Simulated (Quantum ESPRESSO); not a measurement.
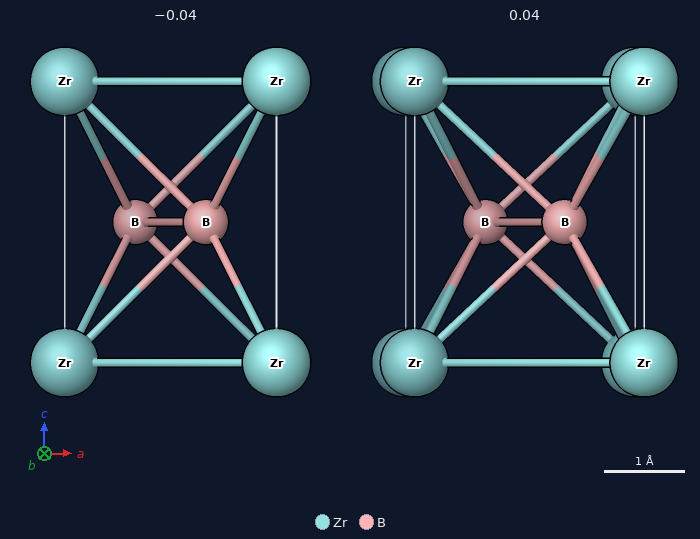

A crystal of ZrB₂ (set up in Cmmm), held at several strains, with the atoms relaxed (per unit of the tabulated number the cell is strained by 1.0 along a). The picture shows the first and the last member. The picture is a ball-and-stick view of the cell of the calculation, seen along the b axis.

Computed with Quantum ESPRESSO 7.5: PBEsol, GBRV 1.5 PBEsol. Set-up: plane-wave cutoff 612.3 eV; k-point mesh 10 × 10 × 8; occupations fermi-dirac; smearing width 0.05 eV; no spin polarisation.

| strain | energy (meV/atom) |
| --- | --- |
| −0.04 | 20.78 |
| −0.02 | ? |
| −0.01 | −0.70 |
| 0 | 0.00 |
| 0.01 | 4.27 |
| 0.02 | 11.88 |
| 0.04 | 36.24 |

Q: Fill in the missing row.

A: A parabola through three neighbouring rows (−0.04, −0.01, 0) gives, with Lagrange weights, (0.1667)(20.78) + (1.3333)(−0.70) + (−0.5000)(0.00) = 2.53 meV/atom. The calculation gives 2.38 meV/atom. The estimate is 0.15 meV/atom too high. The lowest tabulated energy lies at −0.01, so the unstrained cell isn't a minimum along this strain at this level. From the first member to the last: Zr–Zr 3.043 → 3.297 Å, B–B 1.774 → 1.889 Å, B–Zr 2.505 → 2.582 Å.

The whole series:

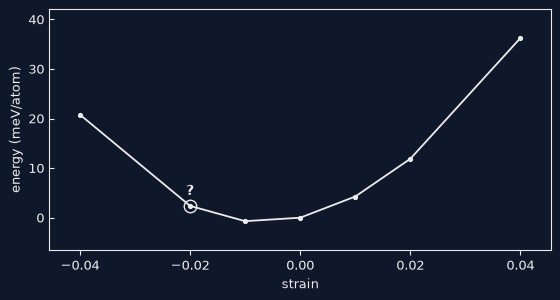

Each member starts from this one structure; whether another phase lies lower wasn't checked.

Run times: 7 timed runs behind this (PBEsol relaxation; inputs of 3 atoms) took 8.5 to 43 s of wall time each (median 33 s), on 2 MPI ranks of Arm Neoverse V1. Launch command: `OMP_NUM_THREADS=1 mpirun -n 2 pw.x -nk 2 -in pw.in > pw.out`. The hosts were shared with other jobs.
